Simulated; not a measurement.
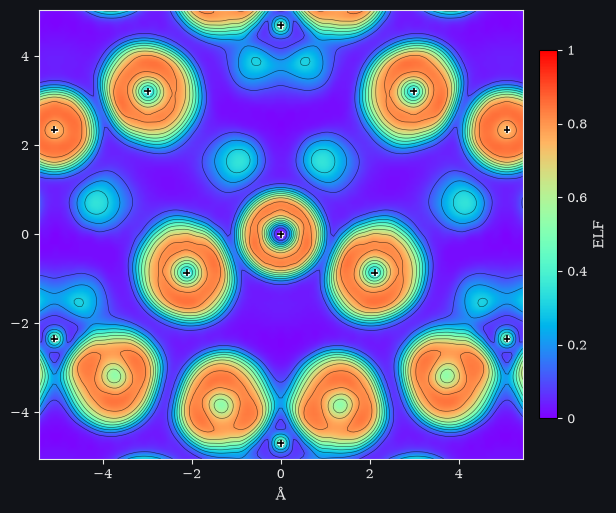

The electron localisation function on a plane through atoms (crosses mark nuclei in the plane).

All numbers below come from an electronic-structure code, DFT PBE, scalar-relativistic, plane waves, PAW.

Candidates:
A. TiAl₁₇N₁₈ (cell charge +1, with a compensating background) (cell with a defect), a = 7.39 Å, b = 7.39 Å, c = 7.39 Å, α = 78.93°, β = 78.93°, γ = 78.93°. Computed without spin polarisation.
B. SrTe₁₆Pb₁₅ (cell with a defect), a = 11.38 Å, b = 11.38 Å, c = 11.38 Å, α = 109.47°, β = 109.47°, γ = 109.47°. 
C. Hf₅ZrSi₆O₂₄ (cell with a defect), a = 6.64 Å, b = 6.64 Å, c = 10.17 Å, α = 109.06°, β = 109.06°, γ = 90.00°. 

Which candidate gave the map?

Answer. Candidate C: Hf₅ZrSi₆O₂₄ on the (110) plane of the calculation cell, which holds Zr, Hf, Si and O. Hf–O (2.28 Å): the ELF peaks at about 0.85 in the valence shell of O, 0.7 Å from its nucleus, and drops to about 0.15 between the two atoms: no localised pair shows between them.

Time and hardware: 3 timed runs behind this (PBE relaxation; inputs of 32 to 36 atoms) took 6.1 to 14 s of wall time each, on 8 threads of various Arm Neoverse and Intel Xeon processors. The hosts were shared with other jobs. The program was a development build.
